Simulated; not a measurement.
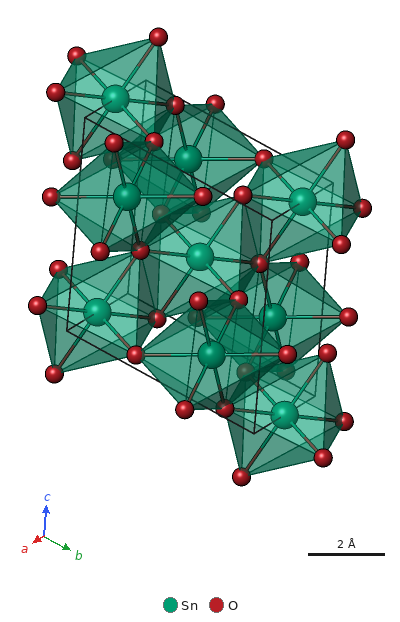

Fig. 1: The input geometry (polyhedral view of the cell of the calculation, seen slightly off an axis; polyhedra are completed across the faces of the cell). An atom can appear more than once, as a periodic image.

# SnO$_{2}$: geometry relaxation (part 1 of 2)

System: SnO$_{2}$ (P-1, 12 atoms in the cell).
Method: DFT LDA, scalar-relativistic, plane waves, PAW, no spin polarisation.

The structure derives from a Materials Project entry. It belongs to a series of runs on one base structure; here: shear of c along a, cell held, atoms relaxed: +2.0 %.

**Log**
```
Warning: output.stress: scf.convergence.dr2_threshold = 6.4e-8 eV (the default of a walk held to its f_tol) is looser than the 1.2e-9 eV advised for a printed stress (1e-10 eV for each atom of the cell: 12). What an SCF threshold leaves in a stress goes as its square root, and in the free energy as the threshold itself, and one threshold admits the most on a small cell: of the crystals measured, under no hybrid functional and no lock of the moments, on runs that ended without the residual-converged pass, on stresses that held no estimate of that error, the worst erred by over 100 MPa in a component at 1e-7 eV an atom and by under 5 at 1e-10. Every solve of this run answers to scf.convergence.dr2_threshold, and the tensor of one is reported: a single SCF on the reported geometry and on this run's grids (its basis.xc_grid and basis.ecutrho_ratio typed), with scf.convergence.dr2_threshold at 1.2e-9 eV or tighter, prints it and tightens no other solve. Else set scf.convergence.dr2_threshold to 1.2e-9 eV or tighter. The threshold is an SCF's pass mark: one that does not reach it within its budget of iterations ends unconverged, or closes short of it on a stop that the run arms, and scf.convergence.dr2_threshold's page says what that costs each kind of run
Engine: dft, x86_64-unknown-linux-gnu
Pseudopotentials: kind: paw
Pseudopotential: Sn, paw, valence charge 14, recommended cutoff 420 eV (normal), Sn.paw
Pseudopotential: O, paw, valence charge 6, recommended cutoff 420 eV (normal), O.paw
Functional definition: SPW92
  exchange = slater_x
  correlation = pw_c
Crystal: 12 atoms, lattice volume = 142.298 Å³
Basis set: ecut = 420 eV, 2807 PW (Γ)
Bands: 64, of which v1, the nominal top of the filled ones, is band 52 counted from 1 (51 counted from 0)
Symmetry: 2 space group operations
Space group: P-1 (ITA 2), of the structure as read, at distance tolerance 5.2e-5 Å
k-points: 112 of 216
Non-local potential: Sn, projectors of the file, l = 0: 2, l = 1: 2, l = 2: 2, l = 3: 2
Non-local potential: O, projectors of the file, l = 0: 2, l = 1: 2, l = 2: 1
PAW form: soft (Blöchl's): semilocal exchange-correlation on the pseudo side does not see the compensation charge
PAW frozen core: Sn, regenerated for the run's functional, and the local potential with it (the file was generated under x = pbe(κ = 0.804, μ = 0.2195149727645171), c = pbe(β = 0.06672455060314922))
PAW frozen core: O, regenerated for the run's functional, and the local potential with it (the file was generated under x = pbe(κ = 0.804, μ = 0.2195149727645171), c = pbe(β = 0.06672455060314922))
PAW one-centre angular grid: Sn, 590 points (default); XC on 64 Gauss nodes
PAW one-centre angular grid: O, 110 points (default); XC on 64 Gauss nodes
Initial density: superposition of atomic densities (neutral atoms: chi_scale 0, normalization atom), corrected by the library's trained network
Initial wavefunctions: pseudopotential atomic-orbital guess
Functional: x = slater, c = lda
SCF iter   1: F=—  HF=-27960.834177 eV  |F-HF|=—  |Δ(HF+E_count)|=         —  Δρ=1.89e-2  dr2=4.25e-1  ethr=1.77e-3  ⟨swp⟩=6.4  Hψ=29117  notcnv=0  defer=46
preconditioner: auto → Resta (q_TF=auto, 2.589 Å⁻¹)  ε∞=3.7  [insulator: Δε(μ)=1.026 eV  Ē_g=19.472 eV  σ=0.020 eV  W_gap=1.00  n_scr=42 (ndim 8)  ℏωp=31.7 eV  f_vac=0.026  D(μ)=0.00/eV (n_scr^D=0)  ε∞_Penn≈3.7]
SCF iter   2: F=—  HF=-27960.711614 eV  |F-HF|=—  |Δ(HF+E_count)|=   1.23e-1  Δρ=4.99e-3  dr2=1.38e-2  ethr=4.08e-4  ⟨swp⟩=2.0  Hψ=11068  notcnv=0  defer=722
SCF iter   3: F=—  HF=-27960.706642 eV  |F-HF|=—  |Δ(HF+E_count)|=   4.97e-3  Δρ=2.14e-3  dr2=3.49e-3  ethr=1.32e-5  ⟨swp⟩=2.3  Hψ=12665  notcnv=0  defer=722
SCF iter   4: F=—  HF=-27960.705487 eV  |F-HF|=—  |Δ(HF+E_count)|=   1.15e-3  Δρ=3.77e-4  dr2=1.38e-4  ethr=3.35e-6  ⟨swp⟩=2.0  Hψ=12102  notcnv=0  defer=722
SCF iter   5: F=—  HF=-27960.705474 eV  |F-HF|=—  |Δ(HF+E_count)|=   1.34e-5  Δρ=1.11e-4  dr2=1.37e-5  ethr=1.33e-7  ⟨swp⟩=2.1  Hψ=8492  notcnv=0  defer=722
SCF iter   6: F=—  HF=-27960.705474 eV  |F-HF|=—  |Δ(HF+E_count)|=   4.20e-7  Δρ=7.54e-5  dr2=6.78e-6  ethr=1.54e-9  ⟨swp⟩=13.4  Hψ=35731  notcnv=0
SCF iter   7: F=-27960.705473 eV  HF=-27960.705473 eV  |F-HF|=7.18e-7  |Δ(HF+E_count)|=   9.33e-7  Δρ=2.94e-5  dr2=1.04e-6  ethr=1.54e-9  ⟨swp⟩=5.0  Hψ=27494  notcnv=0
SCF 1 converged in 7 iterations: F = -27960.705473 eV  dr2 = 1.04e-6
  greatest PAW one-centre occupation: 0.998 electrons in one spin orbital (limit 2), on the Sn atom at site 1 (counted from 0), in its partial waves of l = 2
relax step   1: F+E_penalty+E_count = -27960.70547262 eV  Δ(F+E_penalty+E_count) = +0.000e0 eV  max|allowed force component| = 3.597e-2 eV/Å  Δτ_max = 0.0000 Å  (7 SCF iters, dr2 threshold 1.60e-6 eV, accepted)
Initial density: handed on by an earlier stage of this run
Initial wavefunctions: those handed on with the density
iter 1 solved again at ethr=3.59e-8 eV; its pass at ethr=3.10e-3 eV (dr2=3.74e-5 eV) is discarded
SCF iter   1: F=—  HF=-27960.705766 eV  |F-HF|=—  |Δ(HF+E_count)|=         —  Δρ=2.93e-4  dr2=3.92e-5  ethr=3.59e-8  ⟨swp⟩=2.0  Hψ=20099  notcnv=0  defer=722
preconditioner: auto → Resta (q_TF=auto, 2.589 Å⁻¹)  ε∞=3.6  [insulator: Δε(μ)=1.193 eV  Ē_g=19.530 eV  σ=0.020 eV  W_gap=1.00  n_scr=42 (ndim 8)  ℏωp=31.7 eV  f_vac=0.020  D(μ)=0.00/eV (n_scr^D=0)  ε∞_Penn≈3.6]
SCF iter   2: F=—  HF=-27960.705758 eV  |F-HF|=—  |Δ(HF+E_count)|=   7.83e-6  Δρ=1.50e-4  dr2=1.21e-5  ethr=3.59e-8  ⟨swp⟩=1.0  Hψ=6446  notcnv=0  defer=722
SCF iter   3: F=—  HF=-27960.705755 eV  |F-HF|=—  |Δ(HF+E_count)|=   3.16e-6  Δρ=1.66e-5  dr2=3.14e-7  ethr=1.16e-8  ⟨swp⟩=2.0  Hψ=9133  notcnv=0  defer=722
SCF iter   4: F=-27960.705755 eV  HF=-27960.705755 eV  |F-HF|=4.56e-8  |Δ(HF+E_count)|=   3.70e-8  Δρ=8.52e-6  dr2=7.55e-8  ethr=7.77e-11  ⟨swp⟩=10.2  Hψ=31442  notcnv=0
SCF 2 converged in 4 iterations: F = -27960.705755 eV  dr2 = 7.55e-8
relax step   2: F+E_penalty+E_count = -27960.70575507 eV  Δ(F+E_penalty+E_count) = -2.825e-4 eV  max|allowed force component| = 1.612e-2 eV/Å  Δτ_max = 0.0019 Å  (4 SCF iters, dr2 threshold 8.09e-8 eV, accepted)
SCF iter   1: F=—  HF=-27960.705880 eV  |F-HF|=—  |Δ(HF+E_count)|=         —  Δρ=5.32e-4  dr2=9.38e-5  ethr=1.12e-6  ⟨swp⟩=2.0  Hψ=13384  notcnv=0  defer=722
preconditioner: auto → Resta (q_TF=auto, 2.589 Å⁻¹)  ε∞=3.6  [insulator: Δε(μ)=1.192 eV  Ē_g=19.530 eV  σ=0.020 eV  W_gap=1.00  n_scr=42 (ndim 8)  ℏωp=31.7 eV  f_vac=0.020  D(μ)=0.00/eV (n_scr^D=0)  ε∞_Penn≈3.6]
SCF iter   2: F=—  HF=-27960.705870 eV  |F-HF|=—  |Δ(HF+E_count)|=   1.06e-5  Δρ=2.69e-4  dr2=2.96e-5  ethr=9.01e-8  ⟨swp⟩=1.0  Hψ=8293  notcnv=0  defer=722
SCF iter   3: F=—  HF=-27960.705862 eV  |F-HF|=—  |Δ(HF+E_count)|=   7.11e-6  Δρ=1.80e-5  dr2=4.09e-7  ethr=2.84e-8  ⟨swp⟩=2.3  Hψ=8359  notcnv=0  defer=722
SCF iter   4: F=—  HF=-27960.705863 eV  |F-HF|=—  |Δ(HF+E_count)|=   6.14e-8  Δρ=8.92e-6  dr2=7.51e-8  ethr=6.15e-11  ⟨swp⟩=10.4  Hψ=31706  notcnv=0
SCF iter   5: F=-27960.705863 eV  HF=-27960.705863 eV  |F-HF|=2.13e-8  |Δ(HF+E_count)|=   2.12e-9  Δρ=5.17e-6  dr2=2.97e-8  ethr=6.15e-11  ⟨swp⟩=5.0  Hψ=24158  notcnv=0
SCF 3 converged in 5 iterations: F = -27960.705863 eV  dr2 = 2.97e-8
relax step   3: F+E_penalty+E_count = -27960.70586251 eV  Δ(F+E_penalty+E_count) = -1.074e-4 eV  max|allowed force component| = 4.090e-3 eV/Å  Δτ_max = 0.0033 Å  (5 SCF iters, accepted)
```

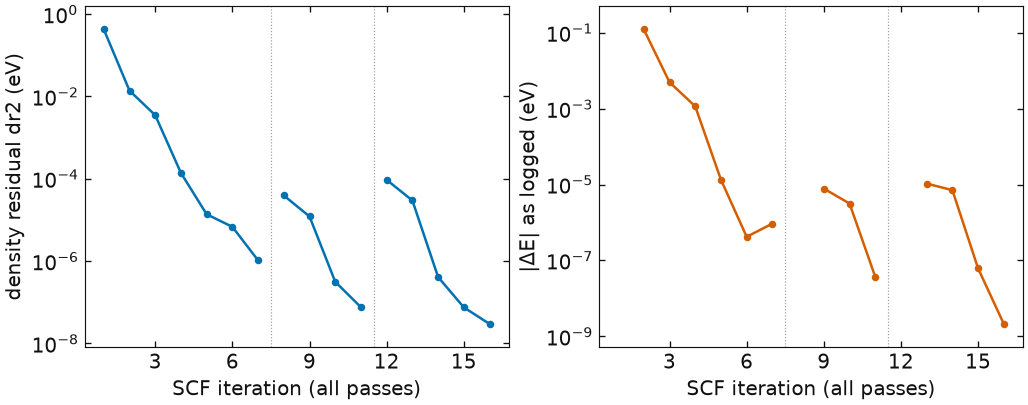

Fig. 2: Convergence of the self-consistent field: density residual dr2 and size of the energy change against the SCF iteration. The dotted lines part the SCF passes of the relaxation: geometry steps, rejected trials and re-solves on a re-selected basis. The passes take 7, 4 and 5 iterations.

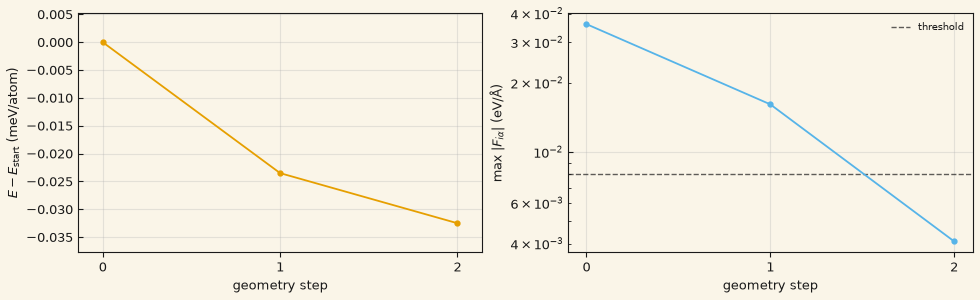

Fig. 3: Progress of the relaxation, step by step (the first geometry is step 0 here and step 1 in the log). After 2 geometry steps the energy has fallen by next to nothing (0.0 meV per atom). The largest force component goes from 0.036 to 0.0041 eV/Å. The largest moves, 0.005 Å, are those of O5, O7, O11 and O12. Sn stays in place. The cell stays as it was. The space group, which depends on the tolerance, stays P-1 (No. 2). (Atoms are counted from 1 in the order of the input.)

```
SCF converged after 5 iterations
Free energy (F): -27960.705863 eV
Harris-Foulkes:  -27960.705863 eV  (|F-HF|=2.13e-8)
Internal energy: -27960.705863 eV  (E = F + TS)
E sigma→0 (E₀):  -27960.705863 eV
Fermi energy:    9.839583 eV
--- Per-component energies (eV) ---
  E_band       = -255.510492
  E_kinetic    = 2163.768453
  E_local      = -5719.432632  (includes V_loc(G=0)·N_el)
  E_nonlocal   = 302.208501
  E_hartree    = 2958.527830
  E_xc         = -2084.323295
  E_vxc        = -1129.268209  (∫ρ·V_xc dr)
  E_paw        = -17205.739979  (= ΣΔE_a)
  E_vpaw       = -1789.865930  (= ΣTr[D̂ρ^β])
  E_aug_tail   = 0.020310  (compensation charges beyond the density's cutoff)
  E_ewald      = -8378.210015
  E_core_change = 2.474965  (= ΣΔE_core)
  E_smearing   = -0.000000  (= −TS)
  E_closure    = 0.000000  (closes the sum)
  Σ components = -27960.705863   (vs F -27960.705863, Δ=0.00e0)
--- Forces (eV/Å), atoms counted from 1 ---
  atom   1  Sn     0.00001219    -0.00000134     0.00008332
  atom   2  Sn    -0.00001219     0.00000134    -0.00008332
  atom   3  Sn     0.00000000     0.00000000     0.00000000
  atom   4  Sn     0.00000000     0.00000000     0.00000000
  atom   5  O      0.00255970    -0.00168695    -0.00409046
  atom   6  O      0.00031526     0.00043726    -0.00198459
  atom   7  O      0.00271042    -0.00168621    -0.00408264
  atom   8  O     -0.00031439    -0.00044786     0.00207530
  atom   9  O      0.00031439     0.00044786    -0.00207530
  atom  10  O     -0.00031526    -0.00043726     0.00198459
  atom  11  O     -0.00271042     0.00168621     0.00408264
  atom  12  O     -0.00255970     0.00168695     0.00409046
  max |Σ_I F_I| component: 8.67e-19 eV/Å
--- Stress (GPa, compression-positive) ---
        2.262239      -0.044891      -0.777089
       -0.044891      -2.134239      -0.314783
       -0.777089      -0.314783       1.185364
  P = ⅓ Tr σ = 0.4378 GPa (4.378 kbar)
--- Band table (eV; the first three rows and the last of 112) ---
  k-point 0: bands = ["-11.7923", "-11.5798", "-11.5095", "-11.0484", "-11.0348", "-11.0250", "-10.7294", "-10.7278", "-10.6851", "-10.6057", "-10.5908", "-10.5655", "-10.5649", "-10.5011", "-10.4703", "-10.4655", "-10.4618", "-10.4596", "-10.4389", "-10.4271", "-9.5753", "-7.6781", "-7.5981", "-7.5717", "-7.5168", "-6.1637", "-6.1096", "-5.7715", "0.9262", "1.0410", "1.0733", "4.0505", "4.1027", "5.0029", "5.0190", "5.2371", "6.0173", "6.5669", "6.6276", "6.7640", "6.7707", "7.1842", "7.2884", "7.9569", "8.0393", "8.2329", "8.2611", "8.3319", "8.3950", "8.4270", "8.4573", "9.2435", "10.4356", "13.9015", "13.9432", "15.3140", "15.3830", "15.4517", "17.8663", "17.9414", "19.3210", "19.6348", "20.1181", "20.1205"]
```

The LDA relaxation behind this (12 atoms in its input) took 49 s on 2 threads of Intel Xeon 6975P-C (Granite Rapids), with a peak memory of 0.97 GiB. Command: `dft run input.yaml --threads 2 --pin off --max-ram 5120MiB --backend cpu --events-out ev --progress --plain --runs-dir out`. The host was shared, so the time is rough. The program was a development build.
